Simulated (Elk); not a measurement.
## ZnAu: density-of-states calculation

ZnAu (8 atoms in the cell), computed with DFT, LDA (Perdew-Wang), all-electron APW+lo, core hole, Dirac cores, scalar-relativistic bands, no spin polarisation (Elk 11.2.3 (patched build)).

The structure derives from an entry of the Crystallography Open Database. It belongs to a series of runs on one base structure; here: hole of 0.5 electron in 4d5/2 of atom 5 (Au).

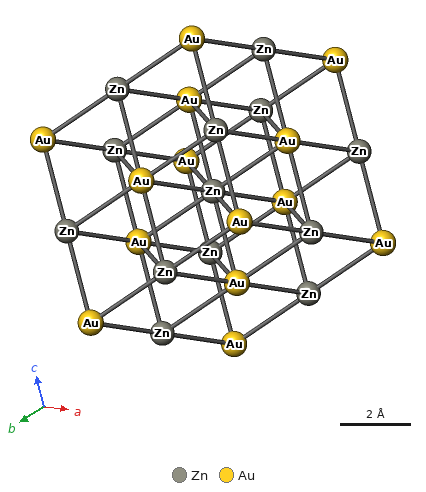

*The input geometry (ball-and-stick view of the cell of the calculation, seen at an oblique angle). An atom can appear more than once, as a periodic image.*

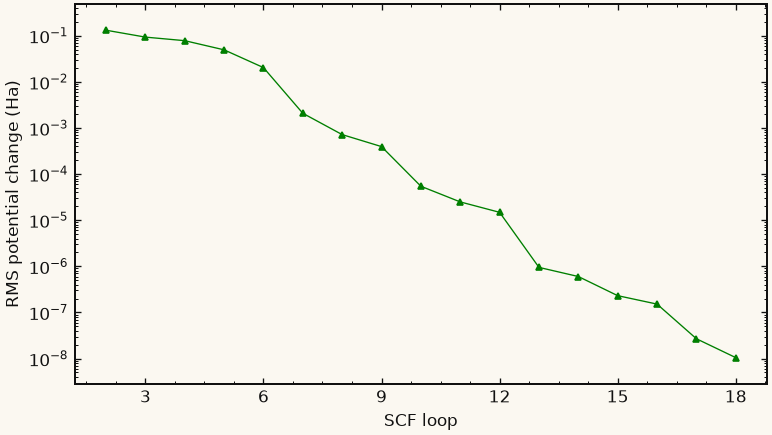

*Convergence of the self-consistent field: RMS potential change against the SCF loop.*

The residual falls at every step.

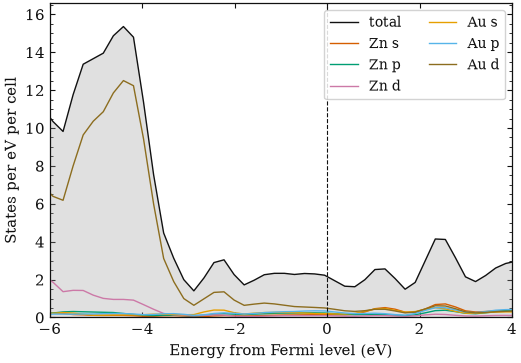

*Density of states (resolved by atom and angular momentum inside the muffin-tin spheres), with energies from the Fermi level.*

The input that produced these results follows, with the program's output.

Input file (elk.in):
```
tasks
  0
  10

xctype
  3

rgkmax
  7.0

gmaxvr
  12.0

lmaxapw
  8

lmaxo
  6

lmaxi
  3

nrmtscf
  1.5

nempty
  10

epspot
  1e-06

epsengy
  1e-05

maxscl
  120

lradstp
  4

swidth
  0.003

sppath
  './'

avec
  -5.94696811420 5.94696811420 5.94696811420
  5.94696811420 -5.94696811420 5.94696811420
  5.94696811420 5.94696811420 -5.94696811420

atoms
  3
  'Zn.in'
  4
  0.500000000000 0.000000000000 0.000000000000   0.000 0.000 0.000
  0.000000000000 0.500000000000 0.000000000000   0.000 0.000 0.000
  0.000000000000 0.000000000000 0.500000000000   0.000 0.000 0.000
  0.500000000000 0.500000000000 0.500000000000   0.000 0.000 0.000
  'Au_h1.in'
  1
  0.000000000000 0.000000000000 0.000000000000   0.000 0.000 0.000
  'Au.in'
  3
  0.500000000000 0.500000000000 0.000000000000   0.000 0.000 0.000
  0.500000000000 0.000000000000 0.500000000000   0.000 0.000 0.000
  0.000000000000 0.500000000000 0.500000000000   0.000 0.000 0.000

ngridk
  6 6 6

wplot
  150 100 1
  -0.45 0.75
```

Run as:
```bash
OMP_NUM_THREADS=2 elk
```

Standard output:
```
┌─────────────────────────────────┐
│ Elk code version 11.2.3 started │
└─────────────────────────────────┘

┌──────────────────┐
│ Current task : 0 │
└──────────────────┘

Warning(gndstate): core states of species 1 leak from the muffin-tin :   0.2060718348E-03

Warning(gndstate): core states of species 2 leak from the muffin-tin :   0.2103144904E-03

Warning(gndstate): core states of species 3 leak from the muffin-tin :   0.2440986619E-03

┌───────────────────┐
│ Current task : 10 │
└───────────────────┘

Info(writedos):
 Total density of states written to TDOS.OUT

 Partial density of states written to PDOS_Sss_Aaaaa.OUT
 for all species and atoms

 Spin-quantisation axis :    0.000000000       0.000000000       1.000000000

 Eigenvalues of a random matrix symmetrised with the site
 symmetries in the Yₗₘ basis written to ELMIREP.OUT for all
 species and atoms. Degenerate eigenvalues correspond to
 irreducible representations of each site symmetry group

 Interstitial density of states written to IDOS.OUT

 Fermi energy is at zero in plots

 DOS units are states/Hartree/unit cell

┌──────────────────┐
│ Elk code stopped │
└──────────────────┘
```

INFO.OUT (set-up, first and last loops):
```
┌─────────────────────────┐
│ Elk code version 11.2.3 │
└─────────────────────────┘

All units are atomic (Hartree, Bohr, etc.)

┌─────────────────────────────────────────────────┐
│ Ground-state run starting from atomic densities │
└─────────────────────────────────────────────────┘

Lattice vectors :
  -5.946968114       5.946968114       5.946968114
   5.946968114      -5.946968114       5.946968114
   5.946968114       5.946968114      -5.946968114

Reciprocal lattice vectors :
  0.4206567057E-17  0.5282679499      0.5282679499
  0.5282679499      0.4206567057E-17  0.5282679499
  0.5282679499      0.5282679499      0.4206567057E-17

Unit cell volume      :    841.2921202
Brillouin zone volume :   0.2948443323

Muffin-tin inner radius fraction :   0.1000000000E-01

Nuclei treated as point charges

Species : 1 (Zn)
 parameters loaded from : Zn.in
 name : zinc
 nuclear charge    :   -30.00000000
 electronic charge :    30.00000000
 atomic mass :    119233.3130
 muffin-tin radius :    2.250000000
 number of radial points in muffin-tin :    749
 inner part over the whole radius :   0.9738322677E-02
 number on inner part of muffin-tin    :    533
 approximate nuclear radius :   0.7484757725E-04
 number of mesh points to nuclear radius :    268
 atomic positions (lattice), magnetic fields (Cartesian) :
  1 :   0.50000000  0.00000000  0.00000000    0.00000000  0.00000000  0.00000000
  2 :   0.00000000  0.50000000  0.00000000    0.00000000  0.00000000  0.00000000
  3 :   0.00000000  0.00000000  0.50000000    0.00000000  0.00000000  0.00000000
  4 :   0.50000000  0.50000000  0.50000000    0.00000000  0.00000000  0.00000000

Species : 2 (Au_h1)
 parameters loaded from : Au_h1.in
 name : gold
 nuclear charge    :   -79.00000000
 electronic charge :    79.00000000
 atomic mass :    359048.0562
 muffin-tin radius :    2.630000000
 number of radial points in muffin-tin :   1049
 inner part over the whole radius :   0.9586962412E-02
 number on inner part of muffin-tin    :    757
 approximate nuclear radius :   0.1033733540E-03
 number of mesh points to nuclear radius :    412
 atomic positions (lattice), magnetic fields (Cartesian) :
  1 :   0.00000000  0.00000000  0.00000000    0.00000000  0.00000000  0.00000000

Species : 3 (Au)
 parameters loaded from : Au.in
 name : gold
 nuclear charge    :   -79.00000000
 electronic charge :    79.00000000
 atomic mass :    359048.0562
 muffin-tin radius :    2.630000000
 number of radial points in muffin-tin :   1049
 inner part over the whole radius :   0.9586962412E-02
 number on inner part of muffin-tin    :    757
 approximate nuclear radius :   0.1033733540E-03
 number of mesh points to nuclear radius :    412
 atomic positions (lattice), magnetic fields (Cartesian) :
  1 :   0.50000000  0.50000000  0.00000000    0.00000000  0.00000000  0.00000000
  2 :   0.50000000  0.00000000  0.50000000    0.00000000  0.00000000  0.00000000
  3 :   0.00000000  0.50000000  0.50000000    0.00000000  0.00000000  0.00000000

Total number of atoms per unit cell :    8
Total muffin-tin volume :    495.6523737
 ratio of muffin-tin to unit cell volume :   0.5891560872

Spin treatment :
 spin-unpolarised

Number of Bravais lattice symmetries :   48
Number of crystal symmetries         :   48
Crystal has inversion symmetry
Real symmetric eigensolver will be used

k-point grid :      6     6     6
k-point offset :    0.000000000       0.000000000       0.000000000
k-point set is reduced with full crystal symmetry group
Total number of k-points :       16

Muffin-tin radius times maximum |G+k| :    7.000000000
 using average radius
Maximum |G+k| for APW functions       :    2.868852459
Maximum (1/2)|G+k|²                   :    4.115157216
Maximum |G| for potential and density :    12.00000000
Constant for pseudocharge density :    8
 order of it for each species :   15  15  15
 order of it for pair densities of each species (exact exchange by exxq0 0: 15) :    8  11  11
Radial integration step length :    4

G-vector grid sizes :     40    40    40
Number of G-vectors :    24643

Maximum angular momentum used for
 APW functions            :    8
 outer part of muffin-tin :    6
 inner part of muffin-tin :    3

Total nuclear charge    :   -436.0000000
Total core charge       :    239.5000000
Total valence charge    :    196.5000000
Total excess charge     :    0.000000000
Total electronic charge :    436.0000000

Effective Wigner radius, rₛ :   0.7723080723

Number of empty states         :     80
Total number of valence states :    179
Total number of core states    :    240

Third-order local-orbitals added for an l without core states : T
Total number of local-orbitals :    240

Exchange-correlation functional :      3     0     0
 Perdew-Wang/Ceperley-Alder, Phys. Rev. B 45, 13244 (1992)
 gradient requirement :    0
 local density approximation (LDA)

Smearing type :    3
 Fermi-Dirac
Smearing width :   0.3000000000E-02
Effective electronic temperature (K) :    947.3250744

Mixing type :    3
 Broyden mixing, J. Phys. A: Math. Gen. 17, L317 (1984)

Kohn-Sham potential initialised from atomic data

┌──────────────────────────────┐
│ Self-consistent loop started │
└──────────────────────────────┘

┌─────────────────┐
│ Loop number : 1 │
└─────────────────┘

Energies :
 Fermi                       :     0.17878569489677
 sum of occupied eigenvalues :     -50990.391868407
 electron kinetic            :      94735.141366493
 core electron kinetic       :      90352.752321821
 Coulomb                     :     -176360.89932999
 Coulomb potential           :     -143519.06501000
 nuclear-nuclear             :     -8092.2975713120
 electron-nuclear            :     -193216.80538507
 Hartree                     :      24948.203626396
 Madelung                    :     -104601.36682499
 xc potential                :     -2206.4682248967
 exchange                    :     -1649.0837638205
 correlation                 :     -43.751308704850
 electron entropic           :    -0.21141729422793E-02
 total energy                :     -83318.595150194

Charges :
 core                        :    239.5000000
 valence                     :    196.5000000
 interstitial                :    10.74070017
 muffin-tins (core leakage)
  species : 1 (Zn)
   atom 1                    :    28.63053065     (  0.2165672760E-03)
   atom 2                    :    28.63053065     (  0.2165672760E-03)
   atom 3                    :    28.63053065     (  0.2165672760E-03)
   atom 4                    :    28.63053065     (  0.2165672760E-03)
  species : 2 (Au_h1)
   atom 1                    :    77.68228426     (  0.2286390164E-03)
  species : 3 (Au)
   atom 1                    :    77.68496432     (  0.2690029897E-03)
   atom 2                    :    77.68496432     (  0.2690029897E-03)
   atom 3                    :    77.68496432     (  0.2690029897E-03)
 total in muffin-tins        :    425.2592998
 total calculated charge     :    435.9959643
 total charge                :    436.0000000
 error                       :   0.4035747255E-02

┌─────────────────┐
│ Loop number : 2 │
└─────────────────┘

Energies :
 Fermi                       :     0.17960248766003
 sum of occupied eigenvalues :     -50990.732938828
 electron kinetic            :      94736.068215334
 core electron kinetic       :      90353.657247001
 Coulomb                     :     -176362.02266064
 Coulomb potential           :     -143518.14887308
 nuclear-nuclear             :     -8092.2975713120
 electron-nuclear            :     -193219.98793319
 Hartree                     :      24950.262843863
 Madelung                    :     -104602.94822410
 xc potential                :     -2208.6522810824
 exchange                    :     -1649.1433435371
 correlation                 :     -43.752777300225
 electron entropic           :    -0.21156884645475E-02
 total energy                :     -83318.852681833

Charges :
 core                        :    239.5000000
 valence                     :    196.5000000
 interstitial                :    10.72094425
 muffin-tins (core leakage)
  species : 1 (Zn)
   atom 1                    :    28.62962833     (  0.2163316323E-03)
   atom 2                    :    28.62962833     (  0.2163316323E-03)
   atom 3                    :    28.62962833     (  0.2163316323E-03)
   atom 4                    :    28.62962833     (  0.2163316323E-03)
  species : 2 (Au_h1)
   atom 1                    :    77.68497141     (  0.2282038934E-03)
  species : 3 (Au)
   atom 1                    :    77.69185700     (  0.2683570258E-03)
   atom 2                    :    77.69185700     (  0.2683570258E-03)
   atom 3                    :    77.69185700     (  0.2683570258E-03)
 total in muffin-tins        :    425.2790558
 total calculated charge     :    435.9959700
 total charge                :    436.0000000
 error                       :   0.4029962824E-02

RMS change in Kohn-Sham potential (target) :   0.1318256745     (  0.1000000000E-05)
Absolute change in total energy (target)   :   0.2575316392     (  0.1000000000E-04)

[... loops left out ...]

┌──────────────────┐
│ Loop number : 18 │
└──────────────────┘

Energies :
 Fermi                       :     0.30342733278400
 sum of occupied eigenvalues :     -50960.218750833
 electron kinetic            :      94774.415474442
 core electron kinetic       :      90358.561564108
 Coulomb                     :     -176396.95336100
 Coulomb potential           :     -143485.37268252
 nuclear-nuclear             :     -8092.2975713120
 electron-nuclear            :     -193323.49439654
 Hartree                     :      25018.838606860
 Madelung                    :     -104654.26701973
 xc potential                :     -2249.2615427514
 exchange                    :     -1651.1359967992
 correlation                 :     -43.804782556603
 electron entropic           :    -0.22396330647994E-02
 total energy                :     -83317.480905542

Charges :
 core                        :    239.5000000
 valence                     :    196.5000000
 interstitial                :    10.00018070
 muffin-tins (core leakage)
  species : 1 (Zn)
   atom 1                    :    28.62491962     (  0.2060718349E-03)
   atom 2                    :    28.62491962     (  0.2060718349E-03)
   atom 3                    :    28.62491962     (  0.2060718349E-03)
   atom 4                    :    28.62491962     (  0.2060718349E-03)
  species : 2 (Au_h1)
   atom 1                    :    77.81761057     (  0.2103144884E-03)
  species : 3 (Au)
   atom 1                    :    77.89417675     (  0.2440986635E-03)
   atom 2                    :    77.89417675     (  0.2440986635E-03)
   atom 3                    :    77.89417675     (  0.2440986635E-03)
 total in muffin-tins        :    425.9998193
 total calculated charge     :    435.9962225
 total charge                :    436.0000000
 error                       :   0.3777472126E-02

RMS change in Kohn-Sham potential (target) :   0.1048530165E-07 (  0.1000000000E-05)
Absolute change in total energy (target)   :   0.1454725862E-05 (  0.1000000000E-04)

Convergence targets achieved

┌──────────────────┐
│ Loop number : 19 │
└──────────────────┘

Energies :
 Fermi                       :     0.30342733759123
 sum of occupied eigenvalues :     -50960.218749384
 electron kinetic            :      94774.415476969
 core electron kinetic       :      90358.561565802
 Coulomb                     :     -176396.95336183
 Coulomb potential           :     -143485.37268310
 nuclear-nuclear             :     -8092.2975713120
 electron-nuclear            :     -193323.49439774
 Hartree                     :      25018.838607227
 Madelung                    :     -104654.26702028
 xc potential                :     -2249.2615432513
 exchange                    :     -1651.1359968078
 correlation                 :     -43.804782556963
 electron entropic           :    -0.22396330774412E-02
 total energy                :     -83317.480903858

Charges :
 core                        :    239.5000000
 valence                     :    196.5000000
 interstitial                :    10.00018068
 muffin-tins (core leakage)
  species : 1 (Zn)
   atom 1                    :    28.62491962     (  0.2060718348E-03)
   atom 2                    :    28.62491962     (  0.2060718348E-03)
   atom 3                    :    28.62491962     (  0.2060718348E-03)
   atom 4                    :    28.62491962     (  0.2060718348E-03)
  species : 2 (Au_h1)
   atom 1                    :    77.81761056     (  0.2103144904E-03)
  species : 3 (Au)
   atom 1                    :    77.89417676     (  0.2440986619E-03)
   atom 2                    :    77.89417676     (  0.2440986619E-03)
   atom 3                    :    77.89417676     (  0.2440986619E-03)
 total in muffin-tins        :    425.9998193
 total calculated charge     :    435.9962225
 total charge                :    436.0000000
 error                       :   0.3777472121E-02

┌──────────────────────────────┐
│ Self-consistent loop stopped │
└──────────────────────────────┘

Warning : core states of species 1 leak from the muffin-tin :   0.2060718348E-03

Warning : core states of species 2 leak from the muffin-tin :   0.2103144904E-03

Warning : core states of species 3 leak from the muffin-tin :   0.2440986619E-03

Wrote STATE.OUT
```

File EVALCORE.OUT:
```
Species :    1 (Zn), atom :    1
 n =  1, l =  0, k =  1 :   -348.8861356
 n =  2, l =  0, k =  1 :   -42.06374566
 n =  2, l =  1, k =  1 :   -37.04089999
 n =  2, l =  1, k =  2 :   -36.16546949
 n =  3, l =  0, k =  1 :   -4.313899780

Species :    1 (Zn), atom :    2
 n =  1, l =  0, k =  1 :   -348.8861356
 n =  2, l =  0, k =  1 :   -42.06374566
 n =  2, l =  1, k =  1 :   -37.04089999
 n =  2, l =  1, k =  2 :   -36.16546949
 n =  3, l =  0, k =  1 :   -4.313899780

Species :    1 (Zn), atom :    3
 n =  1, l =  0, k =  1 :   -348.8861356
 n =  2, l =  0, k =  1 :   -42.06374566
 n =  2, l =  1, k =  1 :   -37.04089999
 n =  2, l =  1, k =  2 :   -36.16546949
 n =  3, l =  0, k =  1 :   -4.313899780

Species :    1 (Zn), atom :    4
 n =  1, l =  0, k =  1 :   -348.8861356
 n =  2, l =  0, k =  1 :   -42.06374566
 n =  2, l =  1, k =  1 :   -37.04089999
 n =  2, l =  1, k =  2 :   -36.16546949
 n =  3, l =  0, k =  1 :   -4.313899780

Species :    2 (Au_h1), atom :    1
 n =  1, l =  0, k =  1 :   -2961.782076
 n =  2, l =  0, k =  1 :   -522.2582927
 n =  2, l =  1, k =  1 :   -500.9146745
 n =  2, l =  1, k =  2 :   -433.5142045
 n =  3, l =  0, k =  1 :   -123.2198198
 n =  3, l =  1, k =  1 :   -113.6168181
 n =  3, l =  1, k =  2 :   -98.74112683
 n =  3, l =  2, k =  2 :   -82.77011938
 n =  3, l =  2, k =  3 :   -79.56977368
 n =  4, l =  0, k =  1 :   -26.65126404
 n =  4, l =  1, k =  1 :   -22.55556777
 n =  4, l =  1, k =  2 :   -18.96734225
 n =  4, l =  2, k =  2 :   -12.25718063
 n =  4, l =  2, k =  3 :   -11.58701728
 n =  5, l =  0, k =  1 :   -3.727866975

Species :    3 (Au), atom :    1
 n =  1, l =  0, k =  1 :   -2961.375628
 n =  2, l =  0, k =  1 :   -521.8526813
 n =  2, l =  1, k =  1 :   -500.5054796
 n =  2, l =  1, k =  2 :   -433.1072219
 n =  3, l =  0, k =  1 :   -122.8703748
 n =  3, l =  1, k =  1 :   -113.2637508
 n =  3, l =  1, k =  2 :   -98.39285304
 n =  3, l =  2, k =  2 :   -82.41083747
 n =  3, l =  2, k =  3 :   -79.21246041
 n =  4, l =  0, k =  1 :   -26.35320118
 n =  4, l =  1, k =  1 :   -22.25872927
 n =  4, l =  1, k =  2 :   -18.68285453
 n =  4, l =  2, k =  2 :   -11.97615606
 n =  4, l =  2, k =  3 :   -11.31016728
 n =  5, l =  0, k =  1 :   -3.606611145

Species :    3 (Au), atom :    2
 n =  1, l =  0, k =  1 :   -2961.375628
 n =  2, l =  0, k =  1 :   -521.8526813
 n =  2, l =  1, k =  1 :   -500.5054796
 n =  2, l =  1, k =  2 :   -433.1072219
 n =  3, l =  0, k =  1 :   -122.8703748
 n =  3, l =  1, k =  1 :   -113.2637508
 n =  3, l =  1, k =  2 :   -98.39285304
 n =  3, l =  2, k =  2 :   -82.41083747
 n =  3, l =  2, k =  3 :   -79.21246041
 n =  4, l =  0, k =  1 :   -26.35320118
 n =  4, l =  1, k =  1 :   -22.25872927
 n =  4, l =  1, k =  2 :   -18.68285453
 n =  4, l =  2, k =  2 :   -11.97615606
 n =  4, l =  2, k =  3 :   -11.31016728
 n =  5, l =  0, k =  1 :   -3.606611145

Species :    3 (Au), atom :    3
 n =  1, l =  0, k =  1 :   -2961.375628
 n =  2, l =  0, k =  1 :   -521.8526813
 n =  2, l =  1, k =  1 :   -500.5054796
 n =  2, l =  1, k =  2 :   -433.1072219
 n =  3, l =  0, k =  1 :   -122.8703748
 n =  3, l =  1, k =  1 :   -113.2637508
 n =  3, l =  1, k =  2 :   -98.39285304
 n =  3, l =  2, k =  2 :   -82.41083747
 n =  3, l =  2, k =  3 :   -79.21246041
 n =  4, l =  0, k =  1 :   -26.35320118
 n =  4, l =  1, k =  1 :   -22.25872927
 n =  4, l =  1, k =  2 :   -18.68285453
 n =  4, l =  2, k =  2 :   -11.97615606
 n =  4, l =  2, k =  3 :   -11.31016728
 n =  5, l =  0, k =  1 :   -3.606611145
```

Results in brief:

- outcome: converged
- space group (tolerance 0.01 Å): Pm-3m (221)
- total energy: −83317.480904 hartree
- Fermi energy: 0.303427 hartree
- hardware: 2 threads of Arm Neoverse V1, 24 GiB of memory available, shared host
- wall time: 88 s (CPU time 2.7 min)
- peak memory: 0.19 GiB

Notes:

The program warns: core states of species 1 leak from the muffin-tin; core states of species 2 leak from the muffin-tin; core states of species 3 leak from the muffin-tin. Spin–orbit coupling is left out, which matters for Au.
